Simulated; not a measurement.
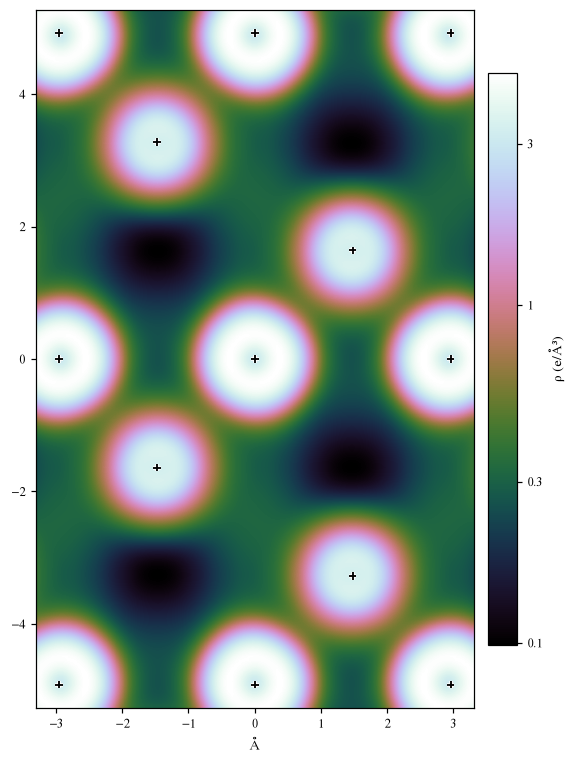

The valence electron density on a plane through atoms (crosses mark nuclei in the plane).

All numbers below come from DFT PBE, scalar-relativistic, plane waves, PAW.

Candidates:
A. CdHg2Te4, a = 4.34 Å, b = 4.34 Å, c = 11.61 Å, α = 90.00°, β = 90.00°, γ = 90.00°. Space group P-4m2; a cell that goes back to a database of computed crystals (as listed there, or changed since), not necessarily the ambient phase; PAW files of the earlier set (soft_1).
B. SrTiO3, a = 3.94 Å, b = 3.94 Å, c = 3.94 Å, α = 90.00°, β = 90.00°, γ = 90.00°. Space group P4mm; a point of a scan over the structure, not its minimum; not relaxed (largest force 1.4 eV/Å); computed pressure about 4 GPa in this cell; computed without spin polarisation; PAW files of the earlier set (soft_1).
C. TaN, a = 2.84 Å, b = 2.84 Å, c = 5.91 Å, α = 90.00°, β = 90.00°, γ = 120.00°. Space group P6₃/mmc; a point of a scan over the structure, not its minimum; changed on purpose from its base cell (mode 4 frozen in at +0.000 Å, equal normal strain along x and y -0.0267); computed pressure about 19 GPa in this cell; PAW files of the earlier set (soft_1).

Which system is this?

Candidate C: TaN on the (110) plane of the conventional cell, which holds Ta and N. Ta–N (2.21 Å): ρ is about 0.55 e/Å³ halfway. Ta–Ta (2.96 Å): ρ is about 0.26 e/Å³ halfway.

Time and hardware: 3 timed runs behind this (PBE single point; inputs of 4 to 7 atoms) took 10 s to 2.2 min of wall time each, on 2 threads of Arm Neoverse N1. Launch command: `dft run input.yaml --threads 2 --pin off --max-ram 4096MiB --backend cpu --events-out ev --progress --plain --runs-dir out`. The hosts were shared, and the program was a development build.
